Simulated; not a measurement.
System: C.

The calculation's input:

```
crystal:
  lattice:
    - [-2.1268362731, 1.2279462884, 0.0110113261]
    - [-2.1268362731, -1.2279462884, 0.0110113261]
    - [-2.7727702027, 0.0, 10.6198672264]
  atoms:
    - { symbol: C, position: [-0.3889014966, -0.3889014966, 0.8333543263] }
    - { symbol: C, position: [0.3888762812, 0.3888762812, 0.1666876596] }
    - { symbol: C, position: [0.4999873923, 0.4999873923, 0.500020993] }
    - { symbol: C, position: [0.055545941, 0.055545941, 0.166679007] }
    - { symbol: C, position: [0.1666570521, 0.1666570521, 0.5000123404] }
    - { symbol: C, position: [0.2777681632, 0.2777681632, 0.8333456737] }
basis:
  ecutwfc: 500
kpoints:
  mp_grid: { grid: [12, 12, 3] }
hamiltonian:
  xc: r2scan
scf:
  occupations: { method: gaussian, width: 0.05 }
output:
  forces: true
  stress: true
  eigenvalues: true
  write_density: true
  write_potential: true
  elf: true
  volumetric_format: npy
```

Launched as:

```sh
dft run input.yaml --threads 2 --pin off --max-ram 5120MiB --backend cpu --events-out ev --progress --plain --runs-dir out
```

Below, planes, directions and counts refer to the conventional cell (a = 2.46 Å, b = 2.46 Å, c = 31.82 Å, α = 90.00°, β = 89.96°, γ = 120.00°).

Space group R-3m (the run itself found C2/m); a cell that goes back to a database of computed crystals (as listed there, or changed since), not necessarily the ambient phase.

All numbers below come from DFT r2SCAN, scalar-relativistic, plane waves, PAW.

### What will maps of the valence pseudo-density and electron localisation function show?

C–C (1.42 Å): ρ at the midpoint is about 2.1 e/Å³; the ELF peaks at about 0.95 between the atoms.

### Metal or insulator at this level of theory?

It is gapless in this calculation (a metal or semimetal).

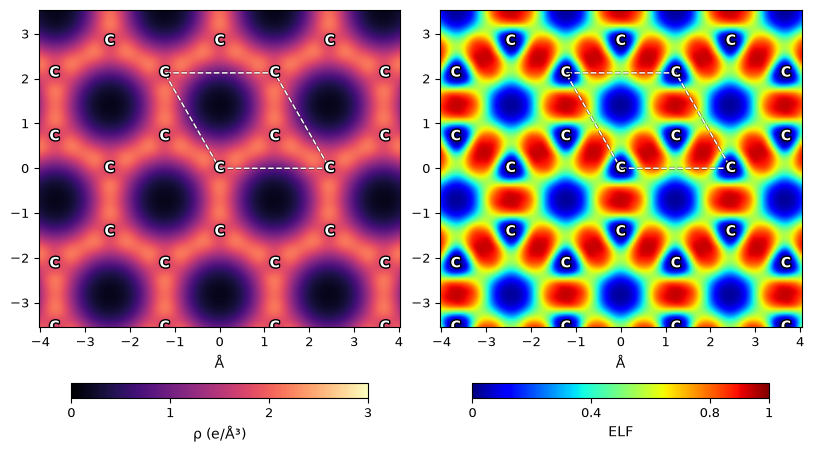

Computed valence pseudo-density and electron localisation function on the (001) plane of the conventional cell, in this order. 

The density is the valence pseudo-density of a PAW calculation; it isn't the true density close to the nuclei.

Timing: the r2SCAN single point behind this (6 atoms in its input) took 12 s of wall time on 2 threads of Arm Neoverse V1, with a peak memory of 0.49 GiB. The host was shared, and the program was a development build.
